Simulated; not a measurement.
Run report: Al3Cu, geometry relaxation

The run: geometry relaxation of Al3Cu (4 atoms in the cell). Method and program: DFT PBEsol, scalar-relativistic, plane waves, PAW, no spin polarisation.

The structure derives from a Materials Project entry. It belongs to a series of runs on one base structure; here: strain along c alone, the other axes held, atoms relaxed: -1.0 %. Figures and captions count atoms from 1; the log counts them from 0 in places.

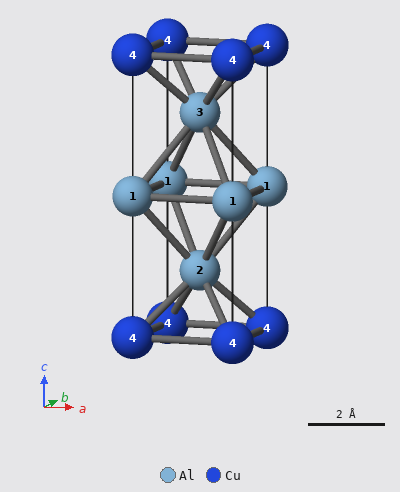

**Figure 1.** The starting structure (ball-and-stick view of the cell of the calculation, seen slightly off an axis; atoms are numbered from 1 in the order of the input). An atom can appear more than once, as a periodic image.

Input file:
```yaml
crystal:
  lattice:
    - [2.7796830103, 0.0, 0.0]
    - [0.0, 2.7796830103, 0.0]
    - [0.0, 0.0, 7.52692754]
  atoms:
    - { symbol: Al, position: [0.0, 0.0, 0.5] }
    - { symbol: Al, position: [0.5, 0.5, 0.2206884218] }
    - { symbol: Al, position: [0.5, 0.5, 0.7793115782] }
    - { symbol: Cu, position: [0.0, 0.0, 0.0] }
basis:
  ecutwfc: 420
kpoints:
  mp_grid: { grid: [18, 18, 8] }
hamiltonian:
  xc: pbesol
scf:
  occupations: { method: gaussian, width: 0.1 }
output:
  forces: true
  stress: true
  eigenvalues: true
  write_density: true
  write_potential: true
  elf: true
  volumetric_format: npy
relax:
  adjacent_minimum: "off"
  f_tol: 0.008
  max_steps: 40
```

Command:
```bash
dft run input.yaml --threads 1 --pin off --max-ram 2560MiB --backend cpu --events-out ev --progress --plain --runs-dir out
```

Log:
```
Warning: output.stress: scf.convergence.dr2_threshold = 6.4e-8 eV (the default of a walk held to its f_tol) is looser than the 4e-10 eV advised for a printed stress (1e-10 eV for each atom of the cell: 4). What an SCF threshold leaves in a stress goes as its square root, and in the free energy as the threshold itself, and one threshold admits the most on a small cell: of the crystals measured, under no hybrid functional and no lock of the moments, on runs that ended without the residual-converged pass, on stresses that held no estimate of that error, the worst erred by over 100 MPa in a component at 1e-7 eV an atom and by under 5 at 1e-10. Every solve of this run answers to scf.convergence.dr2_threshold, and the tensor of one is reported: a single SCF on the reported geometry and on this run's grids (its basis.xc_grid and basis.ecutrho_ratio typed), with scf.convergence.dr2_threshold at 4e-10 eV or tighter, prints it and tightens no other solve. Else set scf.convergence.dr2_threshold to 4e-10 eV or tighter. The threshold is an SCF's pass mark: one that does not reach it within its budget of iterations ends unconverged, or closes short of it on a stop that the run arms, and scf.convergence.dr2_threshold's page says what that costs each kind of run
Engine: dft, aarch64-unknown-linux-gnu
Pseudopotentials: kind: paw
Pseudopotential: Al, paw, valence charge 3, recommended cutoff 420 eV (normal), Al.paw
Pseudopotential: Cu, paw, valence charge 19, recommended cutoff 420 eV (normal), Cu.paw
Functional definition: PBEsol
  exchange = pbesol_x
  correlation = pbesol_c
Crystal: 4 atoms, lattice volume = 58.158 Å³
Basis set: ecut = 420 eV, 1157 PW (Γ), exchange–correlation on 40×40×108 points (8 copies of the dense FFT grid, shifted against one another)
Bands: 18, of which v1, the nominal top of the filled ones, is band 14 counted from 1 (13 counted from 0)
Symmetry: 16 space group operations
Space group: P4/mmm (ITA 123), of the structure as read, at distance tolerance 3.9e-5 Å
k-points: 275 of 2592
Non-local potential: Al, projectors of the file, l = 0: 2, l = 1: 2, l = 2: 1
Non-local potential: Cu, projectors of the file, l = 0: 3, l = 1: 2, l = 2: 3, l = 3: 1
PAW form: soft (Blöchl's): semilocal exchange-correlation on the pseudo side does not see the compensation charge
PAW frozen core: Al, regenerated for the run's functional, and the local potential with it (the file was generated under x = pbe(κ = 0.804, μ = 0.2195149727645171), c = pbe(β = 0.06672455060314922))
PAW frozen core: Cu, regenerated for the run's functional, and the local potential with it (the file was generated under x = pbe(κ = 0.804, μ = 0.2195149727645171), c = pbe(β = 0.06672455060314922))
PAW one-centre angular grid: Al, 110 points (default); XC on 64 Gauss nodes
PAW one-centre angular grid: Cu, 590 points (default); XC on 64 Gauss nodes
Initial density: superposition of atomic densities (neutral atoms: chi_scale 0, normalization atom), corrected by the library's trained network
Initial wavefunctions: pseudopotential atomic-orbital guess
Functional: x = pbesol(κ = 0.804, μ = 0.12345679012345678), c = pbesol(β = 0.046)
SCF iter   1: F=—  HF=-8162.819781 eV  |F-HF|=—  |Δ(HF+E_count)|=         —  Δρ=8.88e-3  dr2=2.87e-2  ethr=1.77e-3  ⟨swp⟩=6.2  Hψ=26846  notcnv=0
preconditioner: auto → Kerker (q_TF=auto, 2.415 Å⁻¹)  [metal: Δε(μ)=0.006 eV  Ē_g=7.304 eV  σ=0.100 eV  W_gap=0.04  n_scr=16 (ndim 8)  ℏωp=21.8 eV  f_vac=0.000  D(μ)=1.09/eV (n_scr^D=4)]
SCF iter   2: F=—  HF=-8162.814359 eV  |F-HF|=—  |Δ(HF+E_count)|=   5.42e-3  Δρ=1.52e-3  dr2=7.42e-3  ethr=1.03e-4  ⟨swp⟩=2.0  Hψ=10029  notcnv=0  defer=21
SCF iter   3: F=—  HF=-8162.813657 eV  |F-HF|=—  |Δ(HF+E_count)|=   7.01e-4  Δρ=1.13e-3  dr2=3.25e-3  ethr=2.65e-5  ⟨swp⟩=1.1  Hψ=4989  notcnv=0  defer=21
SCF iter   4: F=—  HF=-8162.813153 eV  |F-HF|=—  |Δ(HF+E_count)|=   5.04e-4  Δρ=2.75e-4  dr2=1.82e-4  ethr=1.16e-5  ⟨swp⟩=1.8  Hψ=5319  notcnv=0  defer=21
SCF iter   5: F=—  HF=-8162.813228 eV  |F-HF|=—  |Δ(HF+E_count)|=   7.46e-5  Δρ=2.35e-5  dr2=1.96e-6  ethr=6.48e-7  ⟨swp⟩=1.9  Hψ=5368  notcnv=0  defer=21
SCF iter   6: F=-8162.813228 eV  HF=-8162.813228 eV  |F-HF|=8.27e-9  |Δ(HF+E_count)|=   6.28e-7  Δρ=1.03e-5  dr2=4.83e-8  ethr=5.71e-9  ⟨swp⟩=9.5  Hψ=35807  notcnv=0
SCF 1 converged in 6 iterations: F = -8162.813228 eV  dr2 = 4.83e-8
  Residual-converged pass: ⟨swp⟩=1.0  Hψ=6055  notcnv=0  max |occ|·‖R‖ = 7.1e-9 eV (tolerance 1.0e-8 eV)  dr2=4.83e-8  dr2_onsite=1.32e-7  max |Δocc| = 6.0e-10
  greatest PAW one-centre occupation: 1.000 electrons in one spin orbital (limit 2), on the Cu atom at site 3 (counted from 0), in its partial waves of l = 0
relax step   1: F+E_penalty+E_count = -8162.81322824 eV  Δ(F+E_penalty+E_count) = +0.000e0 eV  max|allowed force component| = 5.780e-2 eV/Å  Δτ_max = 0.0000 Å  (6 SCF iters, dr2 threshold 1.60e-6 eV, accepted)
Initial density: handed on by an earlier stage of this run
Initial wavefunctions: those handed on with the density
iter 1 solved again at ethr=1.65e-6 eV; its pass at ethr=3.10e-3 eV (dr2=4.62e-4 eV) is discarded
SCF iter   1: F=—  HF=-8162.813633 eV  |F-HF|=—  |Δ(HF+E_count)|=         —  Δρ=3.38e-4  dr2=4.63e-4  ethr=1.65e-6  ⟨swp⟩=1.0  Hψ=16927  notcnv=0  defer=76
preconditioner: auto → Kerker (q_TF=auto, 2.415 Å⁻¹)  [metal: Δε(μ)=0.005 eV  Ē_g=7.314 eV  σ=0.100 eV  W_gap=0.03  n_scr=16 (ndim 8)  ℏωp=21.8 eV  f_vac=0.000  D(μ)=1.13/eV (n_scr^D=4)]
SCF iter   2: F=—  HF=-8162.813593 eV  |F-HF|=—  |Δ(HF+E_count)|=   4.02e-5  Δρ=2.02e-4  dr2=2.24e-4  ethr=1.65e-6  ⟨swp⟩=1.0  Hψ=4873  notcnv=0  defer=76
SCF iter   3: F=—  HF=-8162.813588 eV  |F-HF|=—  |Δ(HF+E_count)|=   4.49e-6  Δρ=6.17e-4  dr2=1.35e-4  ethr=7.99e-7  ⟨swp⟩=2.0  Hψ=6569  notcnv=0  defer=76
SCF iter   4: F=—  HF=-8162.813669 eV  |F-HF|=—  |Δ(HF+E_count)|=   8.11e-5  Δρ=4.05e-5  dr2=1.36e-6  ethr=4.84e-7  ⟨swp⟩=2.1  Hψ=6826  notcnv=0  defer=76
SCF iter   5: F=-8162.813669 eV  HF=-8162.813669 eV  |F-HF|=1.21e-7  |Δ(HF+E_count)|=   2.04e-7  Δρ=2.12e-5  dr2=1.73e-7  ethr=7.46e-10  ⟨swp⟩=9.4  Hψ=33397  notcnv=0
SCF 2 converged in 5 iterations: F = -8162.813669 eV  dr2 = 1.73e-7
  Residual-converged pass: ⟨swp⟩=1.0  Hψ=6051  notcnv=0  max |occ|·‖R‖ = 7.0e-9 eV (tolerance 1.0e-8 eV)  dr2=1.73e-7  dr2_onsite=4.91e-8  max |Δocc| = 3.1e-10
relax step   2: F+E_penalty+E_count = -8162.81366897 eV  Δ(F+E_penalty+E_count) = -4.407e-4 eV  max|allowed force component| = 1.813e-2 eV/Å  Δτ_max = 0.0058 Å  (5 SCF iters, dr2 threshold 2.09e-7 eV, accepted)
SCF iter   1: F=—  HF=-8162.813624 eV  |F-HF|=—  |Δ(HF+E_count)|=         —  Δρ=1.65e-4  dr2=9.90e-5  ethr=3.47e-6  ⟨swp⟩=2.1  Hψ=12302  notcnv=0  defer=7
preconditioner: auto → Kerker (q_TF=auto, 2.415 Å⁻¹)  [metal: Δε(μ)=0.004 eV  Ē_g=7.313 eV  σ=0.100 eV  W_gap=0.02  n_scr=16 (ndim 8)  ℏωp=21.8 eV  f_vac=0.000  D(μ)=1.14/eV (n_scr^D=4)]
SCF iter   2: F=—  HF=-8162.813724 eV  |F-HF|=—  |Δ(HF+E_count)|=   9.99e-5  Δρ=9.35e-5  dr2=4.88e-5  ethr=3.54e-7  ⟨swp⟩=1.0  Hψ=7150  notcnv=0  defer=7
SCF iter   3: F=—  HF=-8162.813727 eV  |F-HF|=—  |Δ(HF+E_count)|=   2.21e-6  Δρ=3.57e-4  dr2=4.46e-5  ethr=1.74e-7  ⟨swp⟩=2.0  Hψ=6864  notcnv=0  defer=9
SCF iter   4: F=—  HF=-8162.813717 eV  |F-HF|=—  |Δ(HF+E_count)|=   9.53e-6  Δρ=1.68e-5  dr2=2.93e-7  ethr=1.59e-7  ⟨swp⟩=2.1  Hψ=6800  notcnv=0  defer=7
SCF iter   5: F=-8162.813717 eV  HF=-8162.813717 eV  |F-HF|=7.83e-9  |Δ(HF+E_count)|=   6.40e-8  Δρ=5.47e-6  dr2=1.33e-8  ethr=2.29e-10  ⟨swp⟩=8.7  Hψ=30673  notcnv=0
SCF 3 converged in 5 iterations: F = -8162.813717 eV  dr2 = 1.33e-8
relax step   3: F+E_penalty+E_count = -8162.81371696 eV  Δ(F+E_penalty+E_count) = -4.798e-5 eV  max|allowed force component| = 8.409e-5 eV/Å  Δτ_max = 0.0027 Å  (5 SCF iters, accepted)
```

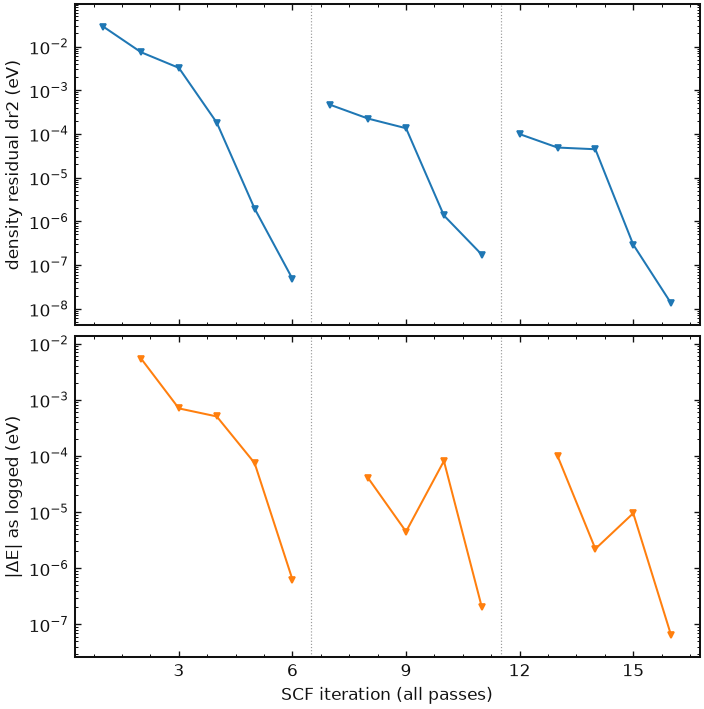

**Figure 2.** Convergence of the self-consistent field: density residual dr2 and size of the energy change against the SCF iteration. The dotted lines part the SCF passes of the relaxation: geometry steps, rejected trials and re-solves on a re-selected basis. The passes take 6, 5 and 5 iterations.

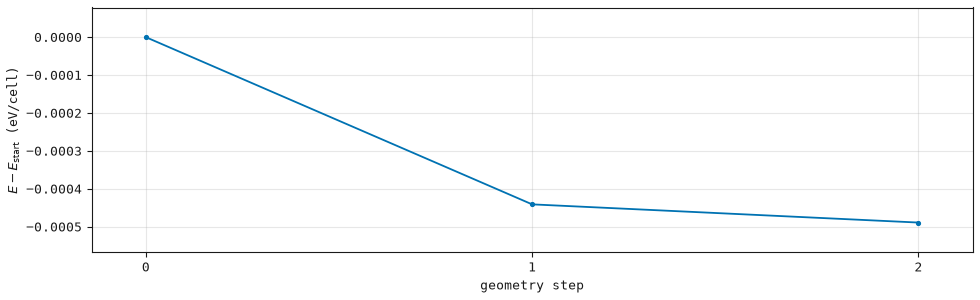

**Figure 3.** Progress of the relaxation, step by step (the first geometry is step 0 here and step 1 in the log). The largest moves, 0.008 Å, are those of Al2 and Al3. Cu stays in place. The cell doesn't change. Among the contacts that change: Al1–Al2 2.878 → 2.872 Å, Al2–Cu4 2.573 → 2.579 Å. The space group stays P4/mmm (No. 123). The energy falls by 0.5 meV per cell of the calculation in 2 geometry steps. The largest force component goes from 0.058 to under 0.0001 eV/Å. (Atoms are counted from 1 in the order of the input.)

```
SCF converged after 5 iterations
Free energy (F): -8162.813717 eV
Harris-Foulkes:  -8162.813717 eV  (|F-HF|=7.83e-9)
Internal energy: -8162.808046 eV  (E = F + TS)
E sigma→0 (E₀):  -8162.810881 eV
Entropy (-TS):   -0.005671 eV (-1.418 meV/atom)
Fermi energy:    10.326311 eV
--- Per-component energies (eV) ---
  E_band       = -448.919464
  E_kinetic    = 371.346688
  E_local      = -7505.880549  (includes V_loc(G=0)·N_el)
  E_nonlocal   = 419.396800
  E_hartree    = 3463.532777
  E_xc         = -209.055895
  E_vxc        = -205.258138  (∫ρ·V_xc dr)
  E_paw        = -2987.972737  (= ΣΔE_a)
  E_vpaw       = -455.578924  (= ΣTr[D̂ρ^β])
  E_aug_tail   = 0.000249  (compensation charges beyond the density's cutoff)
  E_ewald      = -1714.438998
  E_core_change = 0.263619  (= ΣΔE_core)
  E_smearing   = -0.005671  (= −TS)
  E_closure    = 0.000000  (closes the sum)
  Σ components = -8162.813717   (vs F -8162.813717, Δ=0.00e0)
--- Forces (eV/Å), atoms counted from 1 ---
  atom   1  Al     0.00000000     0.00000000     0.00000000
  atom   2  Al    -0.00000000     0.00000000    -0.00008409
  atom   3  Al    -0.00000000     0.00000000     0.00008409
  atom   4  Cu    -0.00000000     0.00000000     0.00000000
  max |Σ_I F_I| component: 8.67e-19 eV/Å
--- Stress (GPa, compression-positive) ---
        0.464452       0.000000       0.000000
        0.000000       0.464452       0.000000
        0.000000       0.000000       1.813218
  P = ⅓ Tr σ = 0.9140 GPa (9.140 kbar)
--- Band table (eV; the first three rows and the last of 275) ---
  k-point 0: bands = ["-103.0334", "-60.5903", "-60.5146", "-60.5146", "-0.9577", "1.5051", "1.7747", "5.7705", "5.8766", "6.6723", "6.6723", "7.0682", "8.6038", "10.9557", "16.6310", "16.8837", "16.8837", "18.1918"]
  k-point 1: bands = ["-103.0334", "-60.5903", "-60.5146", "-60.5146", "-0.9164", "1.0288", "2.3190", "5.7705", "5.8369", "6.6722", "6.6722", "7.0682", "8.1864", "11.4798", "16.6295", "16.9232", "16.9232", "18.1782"]
  k-point 2: bands = ["-103.0334", "-60.5902", "-60.5146", "-60.5146", "-0.7925", "0.5122", "3.0350", "5.6770", "5.7705", "6.6722", "6.6722", "7.0682", "7.4765", "12.5483", "16.6259", "17.0413", "17.0413", "18.1469"]
  k-point 274: bands = ["-103.0308", "-60.5868", "-60.5335", "-60.5335", "4.8800", "5.6007", "5.6007", "6.4451", "7.4574", "8.4244", "8.4244", "8.6570", "8.6570", "9.7387", "9.7683", "10.9001", "11.9437", "13.5968"]
--- Relaxed structure (3 steps of the walk, 3 accepted, 0 SCFs on fresh bases) ---
  F+E_penalty+E_count = -8162.81371696 eV   max|allowed force component| = 8.409e-5 eV/Å
  atoms:
    - { symbol: Al, position: [-9.743337546975366e-36, 4.465696375697043e-36, 0.49999999999999994] }
    - { symbol: Al, position: [0.49999999999999994, 0.49999999999999994, 0.2218162507197227] }
    - { symbol: Al, position: [0.49999999999999994, 0.49999999999999994, 0.7781837492802772] }
    - { symbol: Cu, position: [-5.4129653038752036e-36, -2.5711585193407216e-36, -2.8808625211914936e-20] }
```

Trajectory as extended XYZ (Å, eV, eV/Å), 3 frames, from step=1 to step=3:
```
4
Lattice="2.7797 0.0000 0.0000 0.0000 2.7797 0.0000 0.0000 0.0000 7.5269" Properties=species:S:1:pos:R:3:forces:R:3 step=1 energy=-8162.81323
Al    0.0000    0.0000    3.7635    0.0000   0.0000   0.0000
Al    1.3898    1.3898    1.6611    0.0000   0.0000   0.0578
Al    1.3898    1.3898    5.8658    0.0000   0.0000  -0.0578
Cu    0.0000    0.0000    0.0000    0.0000   0.0000   0.0000
4
Lattice="2.7797 0.0000 0.0000 0.0000 2.7797 0.0000 0.0000 0.0000 7.5269" Properties=species:S:1:pos:R:3:forces:R:3 step=2 energy=-8162.81367
Al    0.0000    0.0000    3.7635    0.0000   0.0000   0.0000
Al    1.3898    1.3898    1.6669    0.0000   0.0000   0.0181
Al    1.3898    1.3898    5.8600    0.0000   0.0000  -0.0181
Cu    0.0000    0.0000    0.0000    0.0000   0.0000   0.0000
4
Lattice="2.7797 0.0000 0.0000 0.0000 2.7797 0.0000 0.0000 0.0000 7.5269" Properties=species:S:1:pos:R:3:forces:R:3 step=3 energy=-8162.81372
Al    0.0000    0.0000    3.7635    0.0000   0.0000   0.0000
Al    1.3898    1.3898    1.6696    0.0000   0.0000  -0.0001
Al    1.3898    1.3898    5.8573    0.0000   0.0000   0.0001
Cu    0.0000    0.0000    0.0000    0.0000   0.0000   0.0000
```

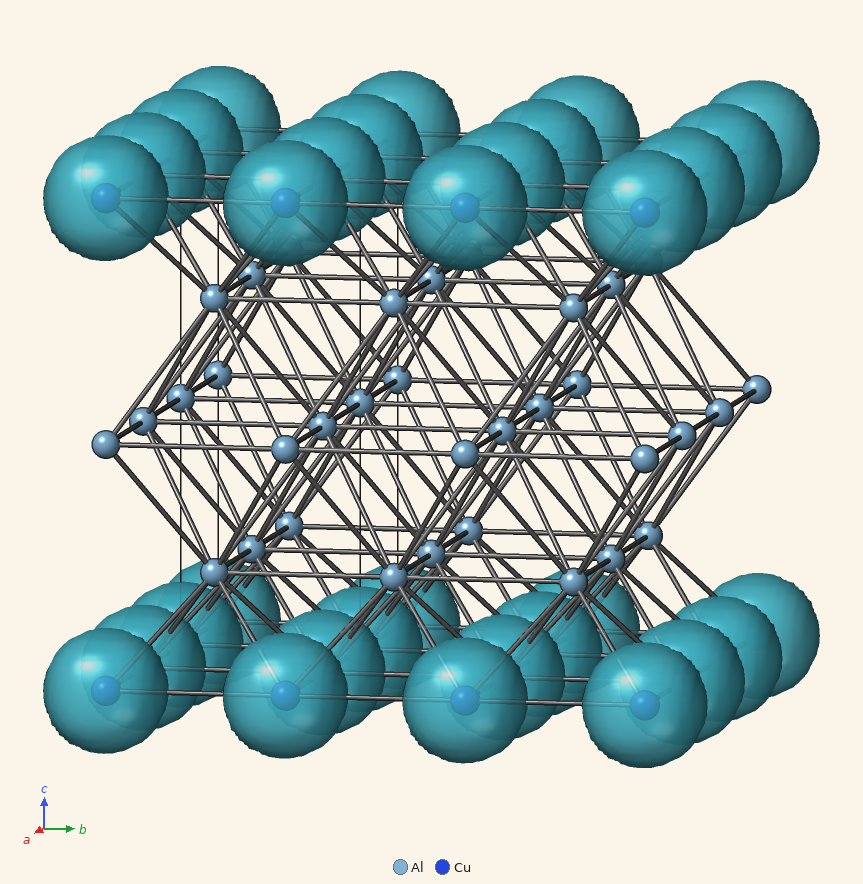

**Figure 4.** Isosurface of the valence pseudo-density at 0.5 e/Å³ (cyan), seen slightly off an axis. Sticks mark near contacts. The outline is the cell set on symmetry axes. At this value the density breaks into separate islands; it holds about 60 % of the electrons treated as valence (semicore included). It is pinched off along the Al–Cu (2.58 Å), Al–Al (2.78 Å), Cu–Cu (2.78 Å) and Al–Al (2.87 Å) contacts. On the grid the lowest density along these lines, outside the cores, is 0.24 e/Å³ (Al–Cu, 2.58 Å), 0.22 e/Å³ (Al–Al, 2.78 Å), 0.22 e/Å³ (Cu–Cu, 2.78 Å) and 0.2 e/Å³ (Al–Al, 2.87 Å). The fields are those of the smooth PAW valence density.

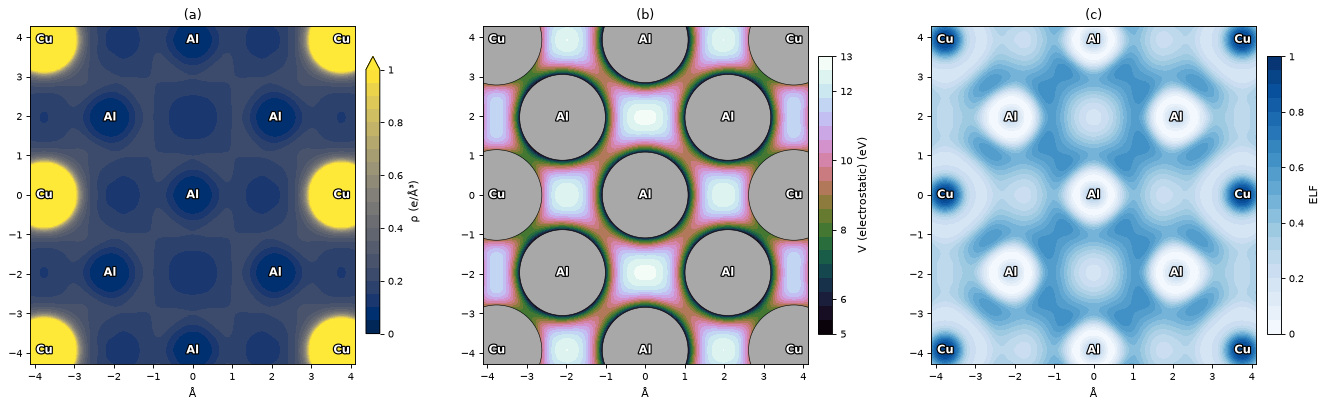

**Figure 5.** (a) valence charge density (pseudo); (b) electrostatic potential energy of an electron; (c) electron localisation function on the (110) plane of the conventional cell. Grey discs, where drawn, cover atomic cores. Atoms in the plane: Al and Cu. Al–Cu (2.58 Å): ρ is about 0.27 e/Å³ halfway; the ELF is about 0.45 at the midpoint (nearly free electrons, as in a simple metal). Al–Al (2.87 Å): ρ is about 0.2 e/Å³ halfway; the ELF peaks at about 0.60 between the atoms. Away from the nuclei the density in this plane falls to 0.11 e/Å³ at its lowest. The strong features right at Cu lie inside the PAW spheres (semicore, d or f shells) and say nothing about bonding. Outside the cores the potential energy rises away from the atoms and is highest about 2.0 Å from the nearest atoms; outside the discs it spans about 8 eV, and its zero is arbitrary.

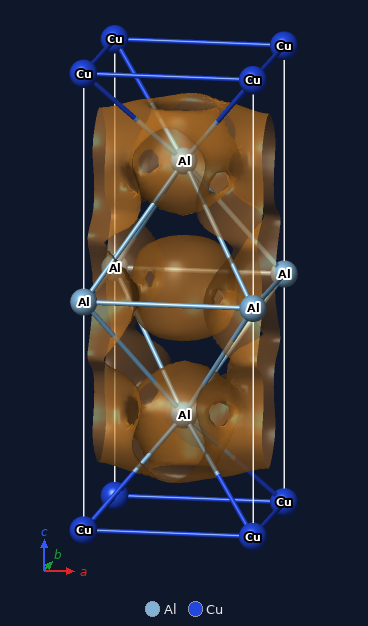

**Figure 6.** Isosurface of the ELF at 0.5 (orange), seen slightly off an axis. Only the valence region is drawn (cores and ρ < 0.01 e/Å³ removed). Sticks mark near contacts. The outline is the cell set on symmetry axes. Along the contacts the grid gives the following. Al–Al (2.78 Å): the ELF peaks at about 0.65 between the atoms.

Key numbers:

```tsv
quantity	value
outcome	converged
space group (tolerance 0.01 Å)	P4/mmm (123)
electrons treated	28
free energy	−8162.8137 eV
Fermi energy	10.326 eV
gap on the k-point mesh	none (metallic)
pressure	0.91 GPa
final volume	58.16 Å³
largest force (length of the vector) at the end	under 0.001 eV/Å
final cell	a = 2.780 Å, b = 2.780 Å, c = 7.527 Å, α = 90.00°, β = 90.00°, γ = 90.00°
hardware	1 thread of Arm Neoverse V2, 24 GiB of memory available, shared host
wall time	42 s
peak memory	0.51 GiB
```

Remarks:

The program warns: the SCF threshold is looser than advised for the printed stress.
